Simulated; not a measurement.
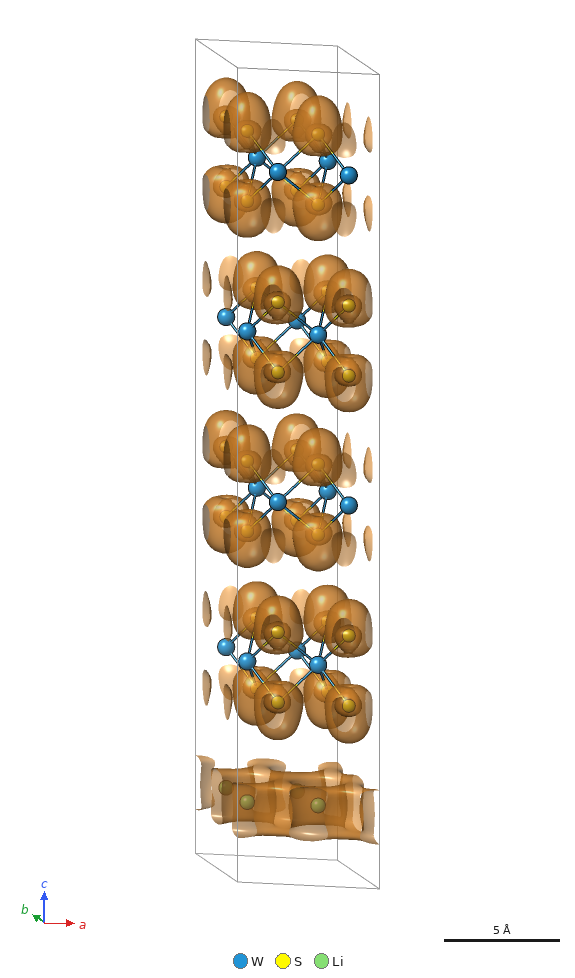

The picture shows: LiW$_{4}$S$_{8}$ (cell charge +1, with a compensating background) (cell with a defect). Isosurface of the electron localisation function at 0.7 (orange), seen slightly off an axis. Only the valence region is drawn (cores and ρ < 0.01 e/Å³ removed). Sticks mark near contacts.

PAW files of the earlier set (soft_1).

These are results of DFT PBE, scalar-relativistic, plane waves, PAW, not measurements.

Input file:

```
crystal:
  lattice:
    - [3.1879684138, 0.0, 0.0]
    - [-1.5939842069, 2.7608616328, 0.0]
    - [0.0, 0.0, 37.7502870731]
  atoms:
    - { symbol: W, position: [0.6666666667, 0.3333333333, 0.4023827661] }
    - { symbol: W, position: [0.6666666667, 0.3333333333, 0.793460826] }
    - { symbol: W, position: [0.3333333333, 0.6666666667, 0.206539174] }
    - { symbol: W, position: [0.3333333333, 0.6666666667, 0.5976172339] }
    - { symbol: S, position: [0.6666666667, 0.3333333333, 0.1649205796] }
    - { symbol: S, position: [0.6666666667, 0.3333333333, 0.5560000554] }
    - { symbol: S, position: [0.3333333333, 0.6666666667, 0.3607654173] }
    - { symbol: S, position: [0.3333333333, 0.6666666667, 0.7518408643] }
    - { symbol: S, position: [0.6666666667, 0.3333333333, 0.2481591357] }
    - { symbol: S, position: [0.6666666667, 0.3333333333, 0.6392345827] }
    - { symbol: S, position: [0.3333333333, 0.6666666667, 0.4439999446] }
    - { symbol: S, position: [0.3333333333, 0.6666666667, 0.8350794204] }
    - { symbol: Li, position: [0.3333333333, 0.6666666667, 0.0398725074] }
total_charge: 1
basis:
  ecutwfc: 420
kpoints:
  mp_grid: { grid: [9, 9, 1] }
hamiltonian:
  xc: pbe
  pseudopotentials: { kind: paw, paw: { folder: soft_1 } }
scf:
  occupations: { method: gaussian, width: 0.05 }
output:
  forces: true
  stress: true
  eigenvalues: true
  write_density: true
  write_potential: true
  elf: true
  volumetric_format: npy
```

Launched as:

```sh
dft run input.yaml --threads 4 --pin off --max-ram 8192MiB --backend cpu --events-out ev --progress --plain --runs-dir out
```

Q: What do the ELF domains correspond to?

A: The ELF exceeds this value in eight regions wrapped around S (the valence shell of each) and sheets that run through the cell in two directions, counted in one cell of 13 atoms. Counts are for one cell; the picture repeats the cell along the surface.

Values along some short contacts:
W–S (2.42 Å): the ELF peaks at about 0.85 in the valence shell of S, 0.8 Å from its nucleus, and is about 0.50 at the midpoint. Li–Li (3.19 Å): the ELF peaks at about 0.90 between the atoms.

Q: Metal or insulator at this level of theory?

A: It is metallic or semimetallic at this level of theory: no gap opens.

Run time: the PBE single point behind this (13 atoms in its input) needed 31 s of wall time on 4 threads of AMD EPYC 7R13 (Zen 3), with a peak memory of 0.94 GiB. The host was shared, and the program was a development build.
